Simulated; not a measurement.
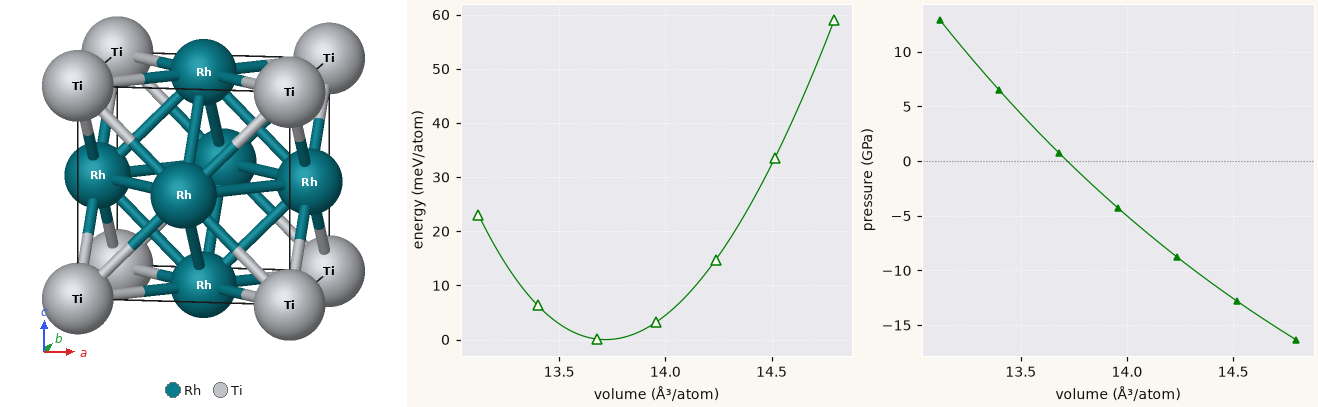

Plotted: energy and pressure against volume for TiRh₃, space group Pm-3m (No. 221). The conventional cell is drawn beside the plot.

Cell as given: a = 3.822 Å, b = 3.822 Å, c = 3.822 Å, α = 90.00°, β = 90.00°, γ = 90.00°; 4 atoms.

Method: plane-wave DFT, no spin polarisation; energies at scaled volumes of the given cell, shape and fractions fixed, counted from the fit's minimum, third-order Birch-Murnaghan fit. Level: PBEsol.

k mesh 7×7×7; occupations Fermi–Dirac; smearing width 0.05 eV; potentials built-in PAW; wave cutoff 420 eV; density cutoff 1680 eV.

Give the values behind the plot as a table.

| volume (Å³/atom) | energy (meV/atom) | pressure (GPa) |
| --- | --- | --- |
| 13.12 | 23.09 | 12.89 |
| 13.40 | 6.33 | 6.48 |
| 13.68 | 0.10 | 0.78 |
| 13.96 | 3.23 | −4.28 |
| 14.24 | 14.69 | −8.78 |
| 14.52 | 33.54 | −12.77 |
| 14.80 | 58.94 | −16.32 |

Timing: a run of the PBEsol equation of state behind this (4 atoms in its input) took 12 s of wall time on one thread of Intel Xeon at 2.3 GHz. The host was shared with other jobs. The program was a development build.
